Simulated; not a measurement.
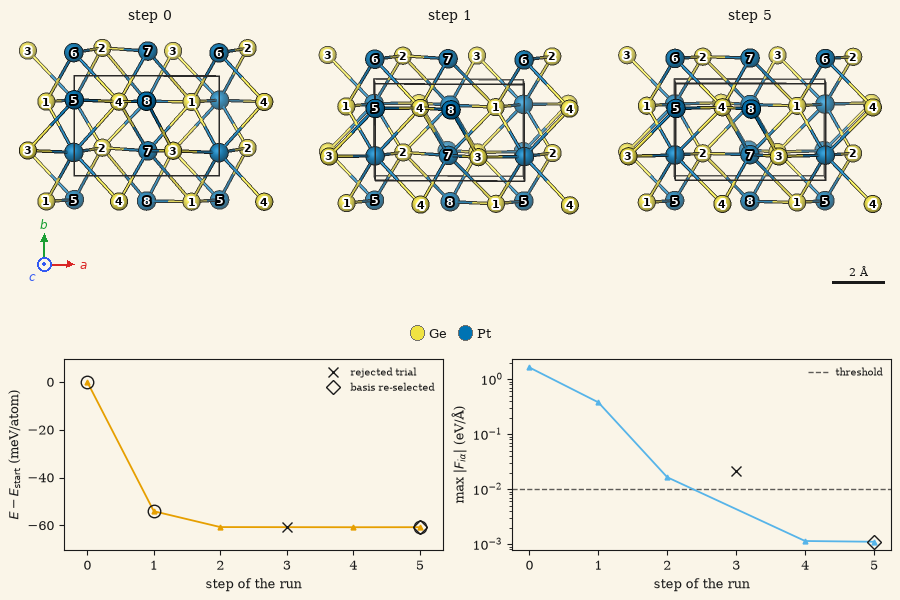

Frames of a relaxation of crystalline GePt (set up in P1), marked on the history of the run. A ball-and-stick model of the cell of the calculation, seen along the c axis.

Case: all atoms moved at random, sigma 0.05 Å for each component, cell strained at random, sigma 0.03; relaxed back.

Theory: DFT PBE, scalar-relativistic, plane waves, PAW. Settings: plane-wave cutoff 420 eV; k-point mesh 6 × 10 × 6; occupations gaussian; smearing width 0.15 eV; no spin polarisation; cell and atoms relaxed; force threshold 0.01 eV/Å; at most 80 steps.

Describe the path.

Ge2 moves most relative to the cell: 0.13 Å roughly along [−1 −3 −1]. Largest moves by element: Ge 0.13 Å, Pt 0.11 Å. The drawn cell changes as follows: a 5.629 → 5.828 Å (+3.5 %), b 3.875 → 3.746 Å (−3.3 %), c 6.222 → 6.187 Å (−0.6 %), α 86.8° → 90.0°, β 91.0° → 90.0°, γ 90.2° → 90.0°; the volume changes by −0.3 %. Near-neighbour distances that change, for instance: Ge2–Pt5 2.747 → 2.552 Å, Ge1–Pt8 2.331 → 2.512 Å, Ge2–Pt8 2.538 → 2.702 Å, Ge4–Pt8 2.833 → 2.678 Å. Among the angles between lasting bonds that change: Pt6–Ge4–Pt8 113.0° → 119.9°, Ge1–Pt7–Ge3 93.5° → 86.6°, Ge3–Pt8–Ge4 65.7° → 71.8°. The space group (tolerance 0.01 Å) goes from P1 (No. 1) to Pnma (No. 62). Over 3 accepted moves (5 points after the start) the energy falls by 60.8 meV per atom. Largest force component: 1.6 eV/Å at the start, 0.0011 eV/Å at the end. The pressure goes from 1.73 to −0.01 GPa. The line search rejected the trial step at point 3 of the run, counted from 0. The SCF was repeated once at an unchanged geometry on a basis and grid sized afresh for the cell, which shifted the energy by less than 0.05 meV per atom at most. Energy changes below include the shifts from bases selected anew. From step 0 to 1: Ge4 moves most (0.11 Å), volume +0.1 %, energy −54.1 meV per atom. From step 1 to 5: Ge atoms move most (0.06 Å), volume −0.4 %, energy −6.7 meV per atom.

| step | E − E(0), meV/atom | largest force component, eV/Å | pressure, GPa | volume, Å³/atom | note |
| --- | --- | --- | --- | --- | --- |
| 0 | 0.00 | 1.6272 | 1.73 | 16.934 |  |
| 1 | -54.10 | 0.3779 | 0.22 | 16.955 |  |
| 2 | -60.73 | 0.0164 | -0.10 | 16.896 |  |
| 3 | -60.67 | 0.0212 | 0.50 | 16.825 | rejected |
| 4 | -60.80 | 0.0011 | -0.01 | 16.883 |  |
| 5 | -60.78 | 0.0011 | -0.01 | 16.883 | same geometry, new basis |

Cost: the PBE cell relaxation behind this (8 atoms in its input) needed 6.5 min on 2 threads of virtual AMD Turin (Zen 5), with a peak memory of 1.5 GiB. The command was `dft run input.yaml --threads 2 --pin off --max-ram 5120MiB --backend cpu --events-out ev --progress --plain --runs-dir out`. The host was shared, so the time is rough. The program was a development build.
